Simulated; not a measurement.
## Al$_{16}$CuN$_{16}$ (charge +1): geometry relaxation (part 3 of 3)

Al$_{16}$CuN$_{16}$ (defect cell, 33 atoms in the cell, total charge +1); DFT PBE, scalar-relativistic, plane waves, PAW, spin-polarised; cutoff 420 eV, 2×2×2 k-mesh, Gaussian smearing of 0.01 eV, collinear spins. The structure derives from a Materials Project entry. It belongs to a series of runs on one base structure; here: Cu interstitial, charge +1, atoms relaxed at the host's cell.

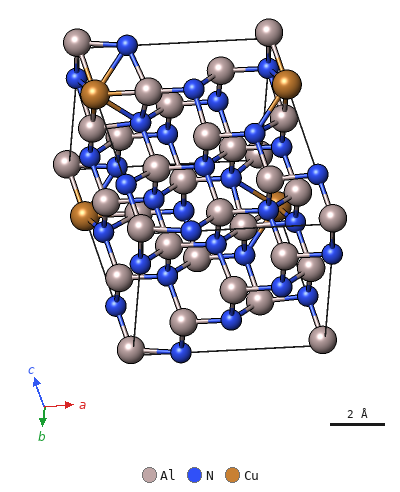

*The geometry at step 3 of the log (ball-and-stick view of the cell of the calculation, seen at an oblique angle).*

## The program's output, continued
```
  k-point 3 ↓: bands = ["-103.0461", "-60.4930", "-60.4915", "-60.4887", "-7.2646", "-6.3067", "-6.3054", "-6.2319", "-6.1332", "-5.8322", "-5.5689", "-5.5444", "-5.5443", "-5.4782", "-5.1670", "-5.1663", "-5.0857", "-5.0363", "-4.9651", "-4.8352", "1.8677", "2.0283", "2.0493", "2.0495", "2.7223", "2.7224", "2.8053", "2.9678", "2.9687", "2.9714", "2.9724", "3.5642", "3.6684", "3.7324", "3.7331", "3.9000", "4.0227", "4.0568", "4.0570", "4.6058", "4.8856", "4.8862", "5.1027", "5.1474", "5.2590", "5.3995", "5.5477", "5.5492", "5.8163", "5.8173", "5.8246", "5.8750", "5.8890", "5.9018", "5.9025", "5.9944", "5.9949", "6.1074", "6.1729", "6.4998", "6.5826", "6.5829", "6.7466", "6.7469", "6.7841", "6.9117", "6.9124", "6.9327", "6.9373", "7.2039", "7.2045", "8.5627", "8.6667", "11.4272", "11.7749", "11.8204", "12.3933", "13.6353", "13.7244", "13.7261", "13.7598", "13.8838", "13.8898", "13.8914", "14.0095", "14.8431", "14.8437", "14.9523", "15.1574", "15.6996", "15.7000", "15.9160", "16.0768", "16.2860", "16.7598", "16.7601", "17.1509", "17.1796", "17.2318", "17.2323", "17.4857", "17.4871", "17.5180", "17.5590", "17.9961", "18.0727", "18.0731"]
--- Relaxed structure (4 steps of the walk, 4 accepted, 0 SCFs on fresh bases) ---
  F+E_penalty+E_count = -21415.73638097 eV   max|allowed force component| = 1.238e-2 eV/Å
  atoms:
    - { symbol: Al, position: [0.2534345963772737, 0.7528261432869275, 0.0029092275955776847] }
    - { symbol: Al, position: [0.5015512351760255, 0.7455144330646997, 0.7498677342354334] }
    - { symbol: Al, position: [0.7212413404788766, 0.7195276778908375, 0.47079111593911505] }
    - { symbol: Al, position: [0.00028759743876427546, -0.0014609985502491707, 1.0286894368340187] }
    - { symbol: Al, position: [0.2796517096178334, -0.001456624818371166, 0.7499293399300104] }
    - { symbol: Al, position: [0.0003972746559184892, 0.7456298776557498, 0.2510363867793146] }
    - { symbol: Al, position: [0.7546143045844178, 0.25168236921353343, 0.002952067698301364] }
    - { symbol: Al, position: [0.5015795166157935, -0.001390125222581997, 0.4968229724612309] }
    - { symbol: Al, position: [0.7473558153972182, -0.0013724217054839893, 0.2509904322427544] }
    - { symbol: Al, position: [0.0003718087815461346, 0.2778272049593132, 0.7499982857776413] }
    - { symbol: Al, position: [0.49921732349072695, 0.49742586004847855, -0.0043538128223117945] }
    - { symbol: Al, position: [0.25338846185306896, 0.251584386135233, 0.5040326748592385] }
    - { symbol: Al, position: [0.7472772877503575, 0.49976203332482105, 0.7498141540248895] }
    - { symbol: Al, position: [0.49916301241372696, 0.2444098648005148, 0.24869738672565353] }
    - { symbol: Al, position: [0.0003804768623533747, 0.49976997749333574, 0.49683960038280567] }
    - { symbol: Al, position: [0.24617263526634495, 0.4974637097753456, 0.24872200899881597] }
    - { symbol: N, position: [0.25135327532743684, -0.0013902060939741528, 0.0007282269211163761] }
    - { symbol: N, position: [0.5156938843903242, -0.0013883975883797611, 0.7498749154498591] }
    - { symbol: N, position: [0.7495186479774778, -0.0013536705450138964, 0.4989805209038123] }
    - { symbol: N, position: [0.00037773549146387364, 0.24958114317788088, 0.0007526451905920106] }
    - { symbol: N, position: [0.2512365275966615, 0.24950566291757967, 0.7498376973638738] }
    - { symbol: N, position: [0.0003560859328681498, -0.0013816299791095388, 0.2648759126421762] }
    - { symbol: N, position: [0.7503796211862519, 0.4986141990458114, -0.0001626137214963408] }
    - { symbol: N, position: [0.5003509685424363, 0.24859094641939172, 0.4998553470833718] }
    - { symbol: N, position: [0.7503665835772446, 0.24865391053128694, 0.24988917180772524] }
    - { symbol: N, position: [0.00035469437899363077, 0.5138801689235749, 0.7498695000540483] }
    - { symbol: N, position: [0.5003783965751691, 0.7486112658887741, -0.00013037628117631983] }
    - { symbol: N, position: [0.25036938471034487, 0.49859345392699395, 0.49985032555638065] }
    - { symbol: N, position: [0.7494127890133793, 0.7476296633219848, 0.7497781437772391] }
    - { symbol: N, position: [0.48516977703086195, 0.4834339985038982, 0.23466038425880487] }
    - { symbol: N, position: [0.0004398916341160908, 0.7477402964033111, 0.49896358385551476] }
    - { symbol: N, position: [0.25038851715281163, 0.7486430420508481, 0.24986334051748216] }
    - { symbol: Cu, position: [0.0006335988219116073, -0.0012637071569626679, 0.749556834558186] }
--- Löwdin populations: 33 sites ---
  site symbol       q [e]    m [muB]
     0     Al      1.9173     0.0000
     1     Al      1.9173     0.0000
     2     Al      1.9959    -0.0000
     3     Al      1.9958     0.0000
     4     Al      1.9960    -0.0000
     5     Al      1.9174    -0.0000
     6     Al      1.9173     0.0000
     7     Al      1.9173    -0.0000
     8     Al      1.9174    -0.0000
     9     Al      1.9959    -0.0000
    10     Al      1.9174    -0.0000
    11     Al      1.9173    -0.0000
    12     Al      1.9172     0.0000
    13     Al      1.9173     0.0000
    14     Al      1.9173    -0.0000
    15     Al      1.9173     0.0000
    16      N      5.9732    -0.0000
    17      N      6.0082     0.0000
    18      N      5.9732     0.0000
    19      N      5.9732    -0.0000
    20      N      5.9732     0.0000
    21      N      6.0081    -0.0000
    22      N      5.9899     0.0000
    23      N      5.9900     0.0000
    24      N      5.9900     0.0000
    25      N      6.0082     0.0000
    26      N      5.9900     0.0000
    27      N      5.9900     0.0000
    28      N      5.9732    -0.0000
    29      N      6.0081     0.0000
    30      N      5.9732     0.0000
    31      N      5.9900     0.0000
    32     Cu     18.1610     0.0000
  spilling = 0.007093 (of n_electrons = 146.000000)
```

## File populations.tsv
```
# site	symbol	l	j	q_up	q_dn
# orbitals = lowdin
# n_electrons = 146.000000
# spilling = 0.007093
0	Al	0_3S	-	0.279841	0.279841
0	Al	1_3P	-	0.678806	0.678806
1	Al	0_3S	-	0.279841	0.279841
1	Al	1_3P	-	0.678831	0.678831
2	Al	0_3S	-	0.289093	0.289093
2	Al	1_3P	-	0.708860	0.708860
3	Al	0_3S	-	0.289130	0.289130
3	Al	1_3P	-	0.708772	0.708772
4	Al	0_3S	-	0.289068	0.289068
4	Al	1_3P	-	0.708945	0.708945
5	Al	0_3S	-	0.279901	0.279901
5	Al	1_3P	-	0.678788	0.678788
6	Al	0_3S	-	0.279846	0.279846
6	Al	1_3P	-	0.678814	0.678814
7	Al	0_3S	-	0.279855	0.279855
7	Al	1_3P	-	0.678803	0.678803
8	Al	0_3S	-	0.279902	0.279902
8	Al	1_3P	-	0.678780	0.678780
9	Al	0_3S	-	0.289070	0.289070
9	Al	1_3P	-	0.708897	0.708897
10	Al	0_3S	-	0.279887	0.279887
10	Al	1_3P	-	0.678819	0.678819
11	Al	0_3S	-	0.279890	0.279890
11	Al	1_3P	-	0.678784	0.678784
12	Al	0_3S	-	0.279818	0.279818
12	Al	1_3P	-	0.678802	0.678802
13	Al	0_3S	-	0.279857	0.279857
13	Al	1_3P	-	0.678780	0.678780
14	Al	0_3S	-	0.279866	0.279866
14	Al	1_3P	-	0.678799	0.678799
15	Al	0_3S	-	0.279860	0.279860
15	Al	1_3P	-	0.678801	0.678801
16	N	0_2S	-	0.709744	0.709744
16	N	1_2P	-	2.276869	2.276869
17	N	0_2S	-	0.695889	0.695889
17	N	1_2P	-	2.308197	2.308197
18	N	0_2S	-	0.709785	0.709785
18	N	1_2P	-	2.276815	2.276815
19	N	0_2S	-	0.709733	0.709733
19	N	1_2P	-	2.276867	2.276867
20	N	0_2S	-	0.709821	0.709821
20	N	1_2P	-	2.276789	2.276788
21	N	0_2S	-	0.695883	0.695883
21	N	1_2P	-	2.308160	2.308160
22	N	0_2S	-	0.700220	0.700220
22	N	1_2P	-	2.294747	2.294747
23	N	0_2S	-	0.700191	0.700191
23	N	1_2P	-	2.294833	2.294833
24	N	0_2S	-	0.700208	0.700208
24	N	1_2P	-	2.294780	2.294780
25	N	0_2S	-	0.695885	0.695885
25	N	1_2P	-	2.308190	2.308190
26	N	0_2S	-	0.700207	0.700207
26	N	1_2P	-	2.294790	2.294790
27	N	0_2S	-	0.700213	0.700213
27	N	1_2P	-	2.294768	2.294768
28	N	0_2S	-	0.709710	0.709710
28	N	1_2P	-	2.276904	2.276905
29	N	0_2S	-	0.695885	0.695885
29	N	1_2P	-	2.308183	2.308183
30	N	0_2S	-	0.709799	0.709799
30	N	1_2P	-	2.276802	2.276802
31	N	0_2S	-	0.700211	0.700211
31	N	1_2P	-	2.294774	2.294774
32	Cu	0_3S	-	0.983149	0.983149
32	Cu	0_4S	-	0.201284	0.201284
32	Cu	1_3P	-	2.992292	2.992292
32	Cu	2_3D	-	4.903799	4.903799
```

## Trajectory as extended XYZ (Å, eV, eV/Å), 4 frames, from step=1 to step=4
```
33
Lattice="4.4032 -4.4032 4.4032 -4.4032 4.4032 4.4032 -4.4032 -4.4032 -4.4032" Properties=species:S:1:pos:R:3:forces:R:3 step=1 energy=-21415.65406
Al   -2.2158    2.1860    4.4211    0.2398  -0.1136  -0.2069
Al   -4.3759   -2.2278    2.1887   -0.0315   0.0449  -0.0133
Al   -2.0728   -2.0557    4.2720    0.0609  -0.5100  -0.0607
Al   -4.5314   -4.5433   -4.5376    0.4495   0.1626   0.1539
Al   -2.0691   -4.5299   -2.0582    0.1795  -0.3035  -0.2096
Al   -4.3866    2.1754    2.1780    0.0085   0.0522   0.0963
Al    2.1980   -2.2278    4.4211    0.0322   0.0301  -0.0786
Al    0.0273   -4.3985    0.0180   -0.0920  -0.0029  -0.0752
Al    2.1873   -4.3986    2.1780    0.0457  -0.0431   0.0546
Al   -4.5191   -2.0683   -2.0915   -0.3993   0.0546   0.4181
Al    0.0273    0.0153    4.4104    0.0429   0.0231  -0.0856
Al   -2.2158   -2.2278    0.0073    0.1068   0.0672   0.0147
Al   -2.2159   -4.3878    2.1887    0.3175  -0.2663  -0.2052
Al    0.0273   -2.2172    2.1780   -0.0999  -0.0929   0.0919
Al   -4.3866    0.0153    0.0180   -0.0689  -0.0744  -0.0265
Al   -2.2052    0.0153    2.1780    0.0001  -0.0623   0.0302
N     1.1199   -1.1566    1.0970   -0.2521   0.8189   0.1140
N    -1.0239   -5.5799   -1.0332    0.0295  -0.0359   0.0584
N     1.1036   -5.5208    1.0969    0.0807   0.3826  -0.0421
N    -1.1033    1.0848    1.0917    0.1442   0.1140   0.0051
N    -3.2754   -3.3126   -1.1043   -0.3675   0.0201   0.1415
N    -1.1646   -1.1766   -1.1739   -0.0356   0.0169  -0.0368
N     1.1073   -1.1062    5.5011    0.0107  -0.0605  -0.0526
N    -1.0943   -3.3078    1.0980    0.0625  -0.0528  -0.0495
N     1.1073   -3.3079    3.2996   -0.0105  -0.0600  -0.0037
N    -5.5679   -1.0359   -1.0332    0.2086  -0.1798  -0.1838
N    -1.0943    1.0953    5.5011    0.0164  -0.0952  -0.0507
N    -3.2959   -1.1063    1.0980    0.0182  -0.0208  -0.0437
N    -3.2708   -3.3192    3.2495   -0.5176   0.3811   0.8508
N    -1.0238   -1.0359    3.2291    0.0264   0.0829   0.0246
N    -5.4762    1.0850    1.1133   -0.3198   0.1445  -0.2086
N    -3.2959    1.0954    3.2995    0.0571  -0.0654   0.0021
Cu   -3.2885   -3.2973   -3.2883    0.0571  -0.3564  -0.4234
33
Lattice="4.4032 -4.4032 4.4032 -4.4032 4.4032 4.4032 -4.4032 -4.4032 -4.4032" Properties=species:S:1:pos:R:3:forces:R:3 step=2 energy=-21415.70470
Al   -2.2159    2.1905    4.4223    0.1619  -0.1461  -0.1606
Al   -4.3777   -2.2271    2.1854   -0.0065   0.0163  -0.0105
Al   -2.0725   -2.0641    4.2696    0.0267  -0.3031  -0.0142
Al   -4.5280   -4.5391   -4.5332    0.2859   0.1145   0.0936
Al   -2.0648   -4.5331   -2.0626    0.0593  -0.1898  -0.1517
Al   -4.3865    2.1735    2.1791    0.0374   0.0608   0.0578
Al    2.1993   -2.2294    4.4176    0.0219   0.0177  -0.0008
Al    0.0262   -4.3981    0.0130    0.0027  -0.0489   0.0195
Al    2.1919   -4.3987    2.1807   -0.0251  -0.0682  -0.0226
Al   -4.5212   -2.0679   -2.0866   -0.2198  -0.0271   0.2170
Al    0.0281    0.0100    4.4103    0.0315   0.0389  -0.0790
Al   -2.2122   -2.2296    0.0047    0.0400   0.0407   0.0006
Al   -2.2189   -4.3851    2.1942    0.2254  -0.2168  -0.1997
Al    0.0270   -2.2177    2.1776   -0.0688  -0.0738   0.0785
Al   -4.3902    0.0129    0.0177    0.0044  -0.0367  -0.0317
Al   -2.2021    0.0127    2.1755    0.0089  -0.0165   0.0396
N     1.1142   -1.1389    1.0996   -0.1196   0.4924   0.0443
N    -1.0226   -5.5821   -1.0346   -0.0073   0.0120  -0.0009
N     1.1061   -5.5134    1.0957    0.0548   0.2705   0.0003
N    -1.0997    1.0898    1.0932    0.0528   0.0576   0.0096
N    -3.2817   -3.3155   -1.1028   -0.2194   0.0633   0.1220
N    -1.1597   -1.1744   -1.1716   -0.0287  -0.0206  -0.0267
N     1.1103   -1.1096    5.5017   -0.0160  -0.0067  -0.0235
N    -1.0933   -3.3112    1.0975    0.0161   0.0017  -0.0215
N     1.1059   -3.3115    3.2993    0.0123  -0.0003  -0.0033
N    -5.5669   -1.0376   -1.0356    0.0897  -0.0672  -0.0669
N    -1.0937    1.0924    5.4974    0.0105  -0.0071   0.0082
N    -3.2939   -1.1082    1.0942   -0.0072  -0.0037  -0.0018
N    -3.2853   -3.3116    3.2666   -0.2557   0.1840   0.5129
N    -1.0244   -1.0385    3.2301    0.0167   0.0298  -0.0088
N    -5.4822    1.0883    1.1078   -0.1894   0.0816  -0.1324
N    -3.2909    1.0937    3.2985   -0.0236  -0.0194  -0.0013
Cu   -3.2880   -3.2993   -3.2908    0.0274  -0.2284  -0.2450
33
Lattice="4.4032 -4.4032 4.4032 -4.4032 4.4032 4.4032 -4.4032 -4.4032 -4.4032" Properties=species:S:1:pos:R:3:forces:R:3 step=3 energy=-21415.73638
Al   -2.2117    2.1861    4.4179   -0.0005  -0.0003  -0.0015
Al   -4.3760   -2.2276    2.1892   -0.0011   0.0041   0.0003
Al   -2.0654   -2.0805    4.2710    0.0061   0.0034  -0.0067
Al   -4.5218   -4.5372   -4.5347   -0.0042  -0.0039  -0.0012
Al   -2.0643   -4.5398   -2.0771    0.0045  -0.0032   0.0081
Al   -4.3867    2.1760    2.1795    0.0039   0.0045   0.0015
Al    2.2015   -2.2275    4.4179   -0.0013   0.0027   0.0013
Al    0.0271   -4.4023    0.0148   -0.0006   0.0023   0.0001
Al    2.1916   -4.4019    2.1795   -0.0019  -0.0022   0.0003
Al   -4.5241   -2.0807   -2.0774   -0.0070   0.0124   0.0084
Al    0.0271    0.0113    4.4076   -0.0018   0.0006   0.0003
Al   -2.2114   -2.2273    0.0041   -0.0005   0.0073   0.0011
Al   -2.2117   -4.3914    2.1894    0.0012  -0.0055  -0.0014
Al    0.0267   -2.2168    2.1790    0.0004  -0.0032   0.0045
Al   -4.3866    0.0112    0.0146    0.0003   0.0018   0.0019
Al   -2.2016    0.0113    2.1792   -0.0006   0.0011   0.0020
N     1.1097   -1.1161    1.0974   -0.0025   0.0087  -0.0031
N    -1.0250   -5.5786   -1.0373    0.0016  -0.0028  -0.0005
N     1.1091   -5.5033    1.0972    0.0016  -0.0014   0.0016
N    -1.1006    1.0940    1.0973    0.0077  -0.0037  -0.0021
N    -3.2940   -3.3093   -1.0968    0.0017  -0.0056  -0.0018
N    -1.1586   -1.1739   -1.1708   -0.0014  -0.0036  -0.0030
N     1.1093   -1.1079    5.5003   -0.0020  -0.0014  -0.0013
N    -1.0924   -3.3095    1.0968    0.0016  -0.0006  -0.0001
N     1.1088   -3.3094    3.2986    0.0022  -0.0001  -0.0019
N    -5.5629   -1.0407   -1.0375    0.0023  -0.0034  -0.0014
N    -1.0924    1.0936    5.5001    0.0017  -0.0003  -0.0001
N    -3.2939   -1.1080    1.0969   -0.0012  -0.0022  -0.0015
N    -3.2936   -3.3093    3.2903   -0.0025   0.0008   0.0112
N    -1.0256   -1.0409    3.2317    0.0008  -0.0008  -0.0014
N    -5.4875    1.0935    1.0973   -0.0042   0.0000  -0.0029
N    -3.2941    1.0937    3.2987    0.0005  -0.0023  -0.0014
Cu   -3.2921   -3.3088   -3.3032   -0.0049  -0.0026  -0.0094
33
Lattice="4.4032 -4.4032 4.4032 -4.4032 4.4032 4.4032 -4.4032 -4.4032 -4.4032" Properties=species:S:1:pos:R:3:forces:R:3 step=4 energy=-21415.73638
Al   -2.2117    2.1861    4.4179   -0.0005  -0.0004  -0.0014
Al   -4.3760   -2.2276    2.1892   -0.0011   0.0041   0.0004
Al   -2.0654   -2.0805    4.2710    0.0061   0.0034  -0.0067
Al   -4.5218   -4.5372   -4.5347   -0.0042  -0.0039  -0.0011
Al   -2.0643   -4.5398   -2.0771    0.0045  -0.0032   0.0081
Al   -4.3867    2.1760    2.1795    0.0038   0.0045   0.0014
Al    2.2015   -2.2275    4.4179   -0.0013   0.0027   0.0014
Al    0.0271   -4.4023    0.0148   -0.0006   0.0023   0.0000
Al    2.1916   -4.4019    2.1795   -0.0019  -0.0022   0.0003
Al   -4.5241   -2.0807   -2.0774   -0.0071   0.0124   0.0084
Al    0.0271    0.0113    4.4076   -0.0019   0.0006   0.0003
Al   -2.2114   -2.2273    0.0041   -0.0005   0.0073   0.0011
Al   -2.2117   -4.3914    2.1894    0.0012  -0.0055  -0.0014
Al    0.0267   -2.2168    2.1790    0.0004  -0.0032   0.0045
Al   -4.3866    0.0112    0.0146    0.0003   0.0018   0.0019
Al   -2.2016    0.0113    2.1792   -0.0005   0.0011   0.0020
N     1.1097   -1.1161    1.0974   -0.0025   0.0086  -0.0031
N    -1.0250   -5.5786   -1.0373    0.0016  -0.0028  -0.0004
N     1.1091   -5.5033    1.0972    0.0016  -0.0015   0.0016
N    -1.1006    1.0940    1.0973    0.0077  -0.0037  -0.0021
N    -3.2940   -3.3093   -1.0968    0.0017  -0.0056  -0.0019
N    -1.1586   -1.1739   -1.1708   -0.0014  -0.0036  -0.0030
N     1.1093   -1.1079    5.5003   -0.0020  -0.0014  -0.0013
N    -1.0924   -3.3095    1.0968    0.0016  -0.0006  -0.0001
N     1.1088   -3.3094    3.2986    0.0021  -0.0001  -0.0018
N    -5.5629   -1.0407   -1.0375    0.0023  -0.0034  -0.0014
N    -1.0924    1.0936    5.5001    0.0017  -0.0003  -0.0001
N    -3.2939   -1.1080    1.0969   -0.0012  -0.0022  -0.0015
N    -3.2936   -3.3093    3.2903   -0.0025   0.0008   0.0111
N    -1.0256   -1.0409    3.2317    0.0009  -0.0008  -0.0014
N    -5.4875    1.0935    1.0973   -0.0041   0.0000  -0.0028
N    -3.2941    1.0937    3.2987    0.0006  -0.0023  -0.0014
Cu   -3.2921   -3.3088   -3.3032   -0.0049  -0.0026  -0.0094
```

## Results in brief

```csv
quantity,value
outcome,converged
electrons treated,146
free energy,−21415.7364 eV
Fermi energy,10.049 eV
gap on the k-point mesh,2.76 eV
net moment of the cell,0.00 μB
integrated absolute moment,0.00 μB
final volume,341.47 Å³
largest force (length of the vector) at the end,0.017 eV/Å
hardware,"4 threads of Intel Xeon (Granite Rapids), 32 GiB of memory available, shared host"
wall time,32 s (CPU time 1.9 min)
peak memory,1.2 GiB
```

## Remarks

Warnings of the run: starting moments were lost or changed. The cell is charged and computed with a neutralising background, so its energy and pressure depend on the cell and aren't those of a real crystal.
